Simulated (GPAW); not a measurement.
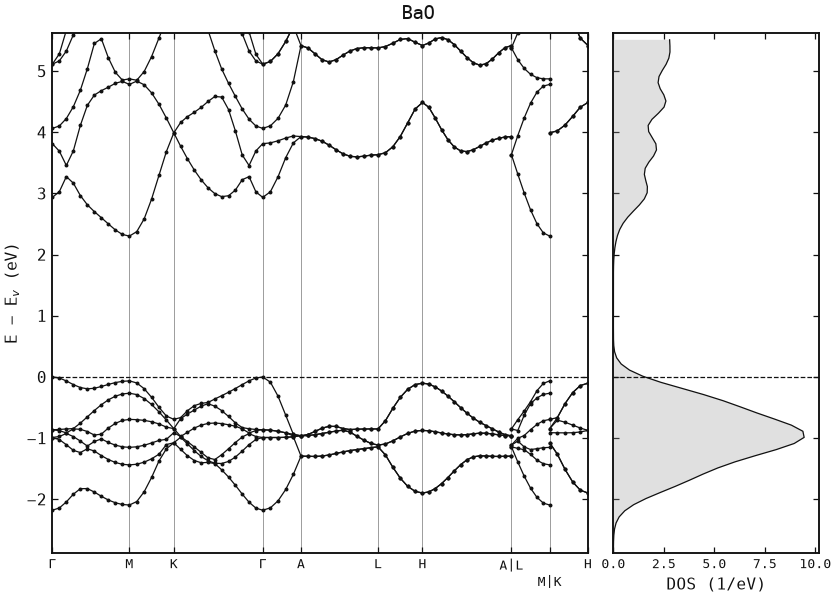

Band structure and density of states. Energies are counted from the top of the valence band. The DOS curve is built from the levels of the k mesh with Gaussians 0.55 eV wide, which also blur the band edges; ripples of that width can come from the mesh.

Q: What lattice type does the k path imply?

A: A hexagonal (primitive) lattice: the path Γ–M–K–Γ–A–L–H–A|L–M|K–H runs through the special points of its Brillouin zone.

System: NiAs-type BaO, space group P6_3/mmc (No. 194), 4 atoms in the cell.

```xyz
4
Lattice="3.8186 0.0000 0.0000 -1.9093 3.3070 0.0000 0.0000 0.0000 6.6542" Properties=species:S:1:pos:R:3 pbc="T T T"
Ba    1.9093    1.1023    4.9906
Ba    0.0000    2.2047    1.6635
O     0.0000    0.0000    0.0000
O     0.0000    0.0000    3.3271
```

Level of theory: LDA, the program's PAW data sets (release 1.2.1) made for this functional, no spin polarisation, no spin-orbit coupling, 7×7×4 k mesh, 800 eV cutoff, Fermi-Dirac smearing of 0.05 eV; code GPAW 26.7.0.

Q: Read off the fundamental gap and say whether it is direct.

A: The material is gapped. The gap along this path is 2.30 eV and indirect, from the valence-band top at Γ to the conduction-band bottom at M; the smallest direct gap is 2.37 eV, at M. At M the top valence band lies only 0.06 eV lower.

Q: How much do the top valence band and the lowest conduction band disperse along the path?

A: The top valence band spans 1.0 eV and the lowest conduction band 2.2 eV.

Q: What are the direct gaps at Γ, H and M?

A: The direct gaps are 2.94 eV at Γ, 4.59 eV at H and 2.37 eV at M.

Q: How many bands meet at the valence-band top?

A: The top valence level at Γ is a single band, not degenerate (spin aside).

Spin-orbit coupling is left out, which matters for Ba. LDA, GGA and most meta-GGA functionals understate gaps. The cell is at −5 GPa in this functional. The usual form of BaO is rocksalt.

Timing: the LDA band structure behind this (4 atoms in its input) needed 3 min of wall time on one thread of Arm Neoverse V2. The host was shared with other jobs.
